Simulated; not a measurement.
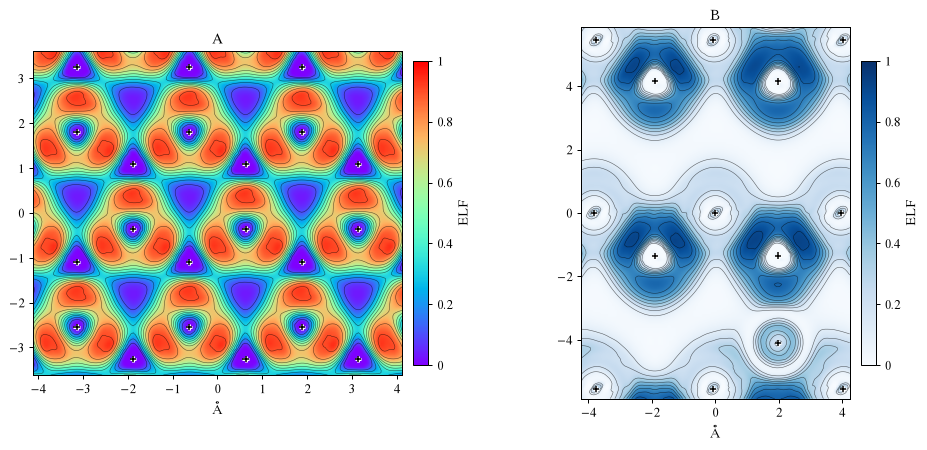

The electron localisation function of 2 systems, each on a plane through atoms (crosses mark nuclei in the plane).

Theory: DFT PBE, scalar-relativistic, plane waves, PAW.

System 1: MgGa$_{8}$P$_{8}$ (cell charge +2, with a compensating background) (cell with a defect), the (011̄) plane of the calculation cell. 

```
CELL_PARAMETERS angstrom
-5.50512 5.50512 0.00000
-5.50512 0.00000 5.50512
0.00000 5.50512 5.50512
ATOMIC_POSITIONS crystal
Ga 0.99760 0.99831 0.49722
Ga 0.50714 0.99833 0.49723
Ga 0.99764 0.50778 0.49726
Ga 0.99760 0.99831 0.00681
Ga 0.49353 0.49423 0.51901
Ga 0.49338 0.02056 0.99300
Ga 0.01958 0.49416 0.99310
Ga 0.49352 0.49422 0.99315
P 0.87499 0.87563 0.37466
P 0.37427 0.87653 0.37523
P 0.87574 0.37499 0.37528
P 0.87566 0.87649 0.87389
P 0.37431 0.37500 0.37530
P 0.37427 0.87652 0.87391
P 0.87573 0.37498 0.87393
P 0.37501 0.37602 0.87443
Mg 0.62501 0.62609 0.12440
```

System 2: BN, the (001) plane of the calculation cell. Space group P6₃/mmc; a cell that goes back to a database of computed crystals (as listed there, or changed since), not necessarily the ambient phase.

```
B N
1.0
     3.76827   -6.52684    0.00000
    -7.53654    0.00000    0.00000
     0.00000    0.00000   -8.34316
B N
18 18
Cartesian
  -2.5122 -2.9008 -6.2574
  -3.7683 -0.7252 -6.2574
  -1.2561 -5.0764 -6.2574
  0.0000 -2.9008 -6.2574
  -1.2561 -0.7252 -6.2574
  1.2561 -5.0764 -6.2574
  -5.0244 -2.9008 -6.2574
  -6.2805 -0.7252 -6.2574
  -3.7683 -5.0764 -6.2574
  -1.2560 -3.6261 -2.0858
  -2.5122 -1.4504 -2.0858
  0.0000 -5.8016 -2.0858
  1.2561 -3.6261 -2.0858
  0.0000 -1.4504 -2.0858
  2.5122 -5.8016 -2.0858
  -3.7683 -3.6261 -2.0858
  -5.0244 -1.4504 -2.0858
  -2.5122 -5.8016 -2.0858
  -2.5122 -2.9008 -2.0858
  -3.7683 -0.7252 -2.0858
  -1.2561 -5.0764 -2.0858
  0.0000 -2.9008 -2.0858
  -1.2561 -0.7252 -2.0858
  1.2561 -5.0764 -2.0858
  -5.0244 -2.9008 -2.0858
  -6.2805 -0.7252 -2.0858
  -3.7683 -5.0764 -2.0858
  -1.2560 -3.6261 -6.2574
  -2.5122 -1.4504 -6.2574
  0.0000 -5.8016 -6.2574
  1.2561 -3.6261 -6.2574
  0.0000 -1.4504 -6.2574
  2.5122 -5.8016 -6.2574
  -3.7683 -3.6261 -6.2574
  -5.0244 -1.4504 -6.2574
  -2.5122 -5.8016 -6.2574
```

> Which map belongs to which system?

Panel A is system 2, BN: the plane holds B and N. B–N (1.45 Å): the ELF peaks at about 0.95 between the atoms, as expected for a polar covalent bond. Panel B is system 1, MgGa$_{8}$P$_{8}$: the plane holds Ga, P and Mg. Ga–P (2.26 Å): the ELF peaks at about 0.90 between the atoms.

Wall-clock times: PBE single point (36 atoms), 3 s on 4 threads of AMD EPYC 7R43 (Zen 3); PBE relaxation (17 atoms), 28 s on 4 threads of Arm Neoverse V1. Launch command of the longer: `dft run input.yaml --threads 4 --pin off --max-ram 8192MiB --backend cpu --events-out ev --progress --plain --runs-dir out`. This isn't a like-for-like benchmark. The hosts were shared, so the times are rough. The program was a development build.
